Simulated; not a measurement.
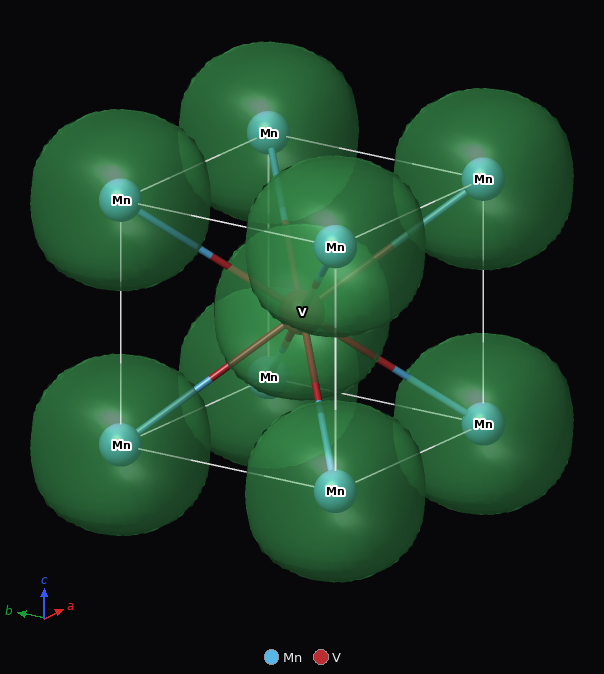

Figure 1: MnV. Isosurface of the valence electron density at 0.5 e/Å³ (green), seen at an oblique angle. Sticks mark near contacts.

Space group P4/mmm; changed on purpose from its base cell (uniaxial strain along c, a, b and atoms relaxed: -1.0 %); computed without spin polarisation.

Computed with an electronic-structure code, DFT PBEsol, scalar-relativistic, plane waves, PAW.

The density is the valence pseudo-density of a PAW calculation; it isn't the true density close to the nuclei.

```
CELL_PARAMETERS angstrom
2.84198 0.00000 0.00000
0.00000 2.84198 0.00000
0.00000 0.00000 2.80862
ATOMIC_POSITIONS crystal
Mn 0.00000 0.00000 0.00000
V 0.50000 0.50000 0.50000
```

**How is the density connected at this value?**

At this value the density breaks into separate islands; it holds about 80 % of the electrons treated as valence (semicore included). It bridges none of the near contacts. It is pinched off along the sampled Mn–V (2.45 Å) contacts. On the grid the lowest density along these lines, outside the cores, is 0.38 e/Å³ (Mn–V, 2.45 Å).

Time and hardware: the PBEsol cell relaxation behind this (2 atoms in its input) took 59 s on one thread of Arm Neoverse V1, with a peak memory of 0.52 GiB. The command was `dft run input.yaml --threads 1 --pin off --max-ram 2560MiB --backend cpu --events-out ev --progress --plain --runs-dir out`. The host was shared, and the program was a development build.
